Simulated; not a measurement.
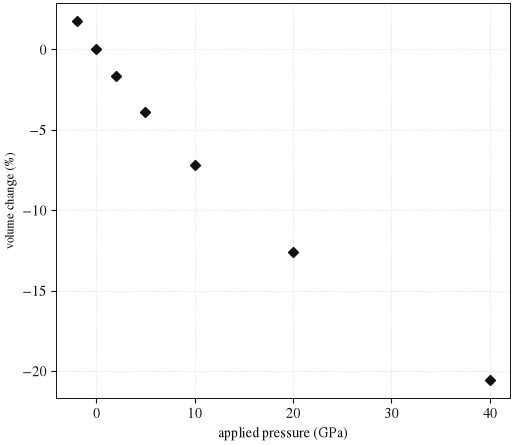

The figure shows the volume change against applied pressure.

Calculation: volume, enthalpy and cell of a crystal along a series of hydrostatic pressures at zero temperature, keeping its symmetry; changes are against the given cell; the k mesh follows the cell and the gap; plane waves with PAW datasets, Γ-centred k mesh; energies extrapolated to zero smearing. Level: r2SCAN, no spin polarisation.

**For which of these solids was it computed?**
A. ZrO₂, Fm-3m (No. 225), 11.0 Å³/atom
B. Ti, P6/mmm (No. 191), 17.0 Å³/atom
C. CsH, Fm-3m (No. 225), 32.4 Å³/atom

B, Ti: volume change from −20.55 % to 1.76 %. The others give: ZrO₂, volume change from −11.40 % to 0.81 %; CsH, volume change from −66.51 % to 14.20 %.

For CsH, limits of the calculation: a crossing between the sampled k points may be missed; far from the equilibrium volume.

For Ti, limits of the calculation: lies under the reference phase in this functional.

Time and hardware: 22 timed runs behind this (inputs of 2 to 3 atoms) needed 5.5 to 96 s of wall time each (median 11 s), on one thread of various Arm Neoverse and Intel Xeon processors. The hosts were shared with other jobs. The program was a development build.
